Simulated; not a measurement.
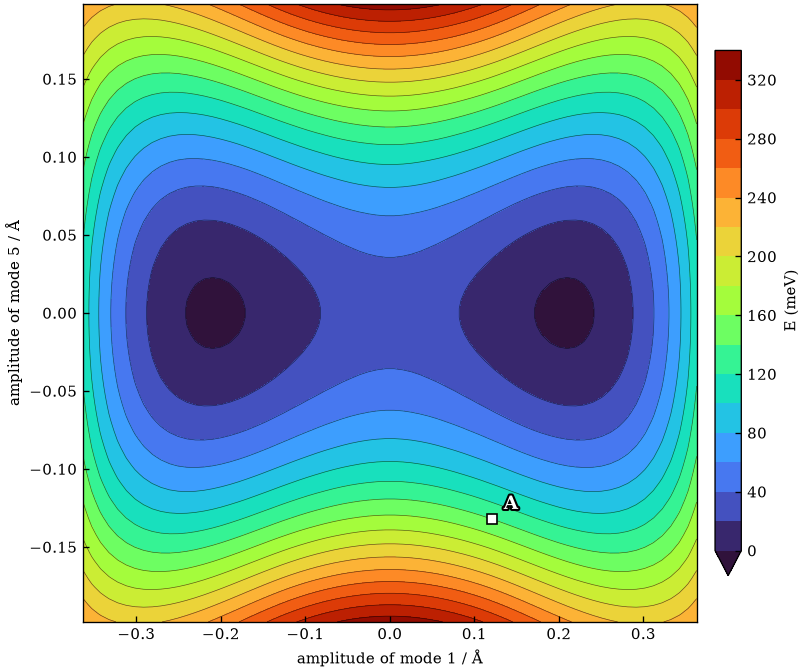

Ni (Im-3m, No. 229; 2 atoms in the cell). 
- The energy is mapped over two normal modes frozen in (zone-centre modes of the 2-atom cell of this scan, which folds in the wave vector (0, 0, 1/2) of the primitive cell).
- The first coordinate is: amplitude of mode 1 (83i cm⁻¹), largest displacement; the second: amplitude of mode 5 (188 cm⁻¹), largest displacement.
- Nothing is relaxed (the cell and all other modes fixed).
- The scan uses a 7 × 7 grid; 16 points were computed and 33 follow by symmetry.
- Points are written as (first, second).
- All energies are given in meV per cell relative to the lowest grid point.
- The electronic state followed may not be the lowest one.
- The calculation used DFT PBE, scalar-relativistic, plane waves, PAW. Settings: cutoff 520 eV, k-mesh 20×20×12 in the order of the run's cell vectors, gaussian smearing 0.15 eV, spin-polarised.

Drawn: filled contours, the point A. Between grid points the surface is interpolated.

### Which way does the force act at A, and how strong is it?

A, at (0.121 Å, −0.132 Å), is not a stationary point. The computed force is 370 meV for each Å towards larger values of the first coordinate and 1900 meV for each Å towards larger values of the second coordinate.

PAW datasets: the set soft_1.

The run behind this (2 atoms in its input) needed 21 min of wall time on 2 threads of Arm Neoverse V1. The command was `dft run input.yaml --threads 2 --pin off --max-ram 4096MiB --backend cpu --events-out ev --progress --plain --runs-dir out`. The host was shared, so the time is rough. The program was a development build.
